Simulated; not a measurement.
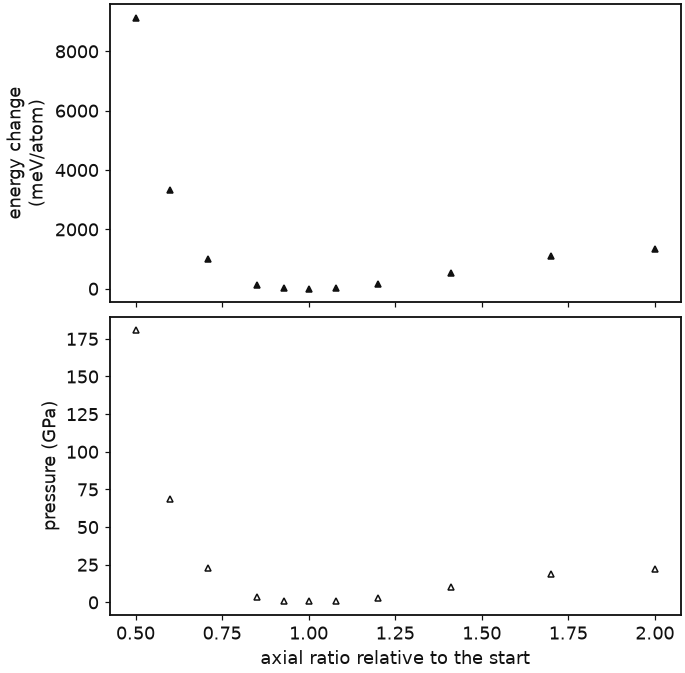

Method: deformation of a crystal at fixed volume, lengths along the axis scaled against those across it, fractional coordinates fixed, by plane-wave density functional theory with PAW datasets, free energies less that of the undisturbed cell, pressure positive in compression; scalar-relativistic. Level: r2SCAN, no spin polarisation.

- wave cutoff: 500 eV
- k mesh: 22×22×22
- occupations: Gaussian
- smearing width: 0.15 eV
- k shift: (0, 0, 0) (mesh steps)
- start: as given
- path: trigonal
- axis direction: (0.5774, 0.5774, 0.5774) (Cartesian unit vector)

Structure:
```yaml
crystal:
  lattice:
    - [-1.65128, 1.65128, 1.65128]
    - [1.65128, -1.65128, 1.65128]
    - [1.65128, 1.65128, -1.65128]
  atoms:
    - { symbol: Ta, position: [0.00000, 0.00000, 0.00000] }
```

Caption: Energy change and pressure against relative axial ratio for Ta, space group Im-3m (No. 229).

The energy change is 9132 meV/atom at relative axial ratio 0.50 and 1339 meV/atom at 2.00; the lowest computed point is at relative axial ratio 1.00 (0 meV/atom), in a single well. The pressure goes from 181 GPa at relative axial ratio 0.50 to 22 GPa at 2.00, not monotonically, with a low of 1 GPa at 1.00.

Caveats: atoms far too close at some points of the scan; reference crystal is not relaxed.

Timing: 11 of the runs behind this (r2SCAN single point) took 8.4 to 67 s of wall time each (median 48 s), on one thread of Arm Neoverse V1 or Intel Xeon at 2.5 GHz (Skylake/Cascade Lake). Launch command: `dft run input.yaml --threads 1 --pin off --max-ram 2560MiB --backend cpu --events-out ev --progress --plain --runs-dir out`. The hosts were shared, so the times are rough. The program was a development build.
